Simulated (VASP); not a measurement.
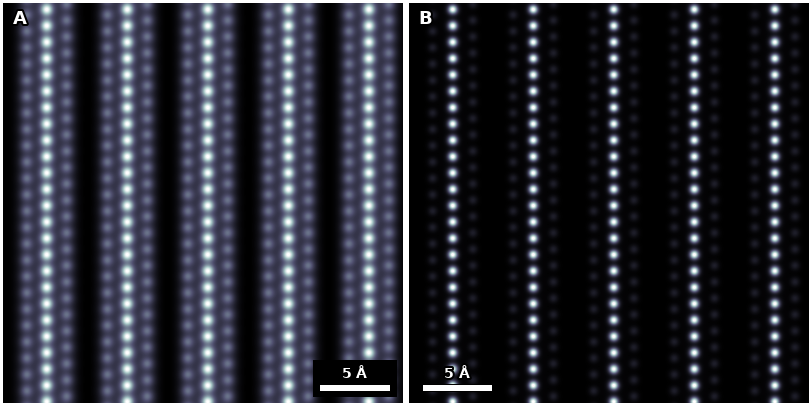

Two simulated images of the same area of SnS2 (P-3m1, No. 164) along [310], with a probe of 0.54 Å. One is incoherent Z contrast (Z^1.8 per atom), the other the projected potential of neutral atoms blurred by the probe (iDPC-like, thin sample). Brightness is counted from the darkest point of the image. Atomic positions: an entry of the Crystallography Open Database, as set up for an electronic-structure calculation.

> Which panel is which, and how can one tell?

B is the Z-contrast image and A the potential image. The columns of 1 S per repeat reach about 13 % of the brightest peak (1 Sn) in B but about 47 % in A, mainly since the potential grows much more slowly with atomic number.

The PBEsol single point behind this (3 atoms in its input) needed 36 s (wall time) on one MPI rank of Intel Xeon Platinum 8488C (Sapphire Rapids). The command was `mpirun -np 1 vasp_std > vasp.out`. The host was shared, so the time is rough.
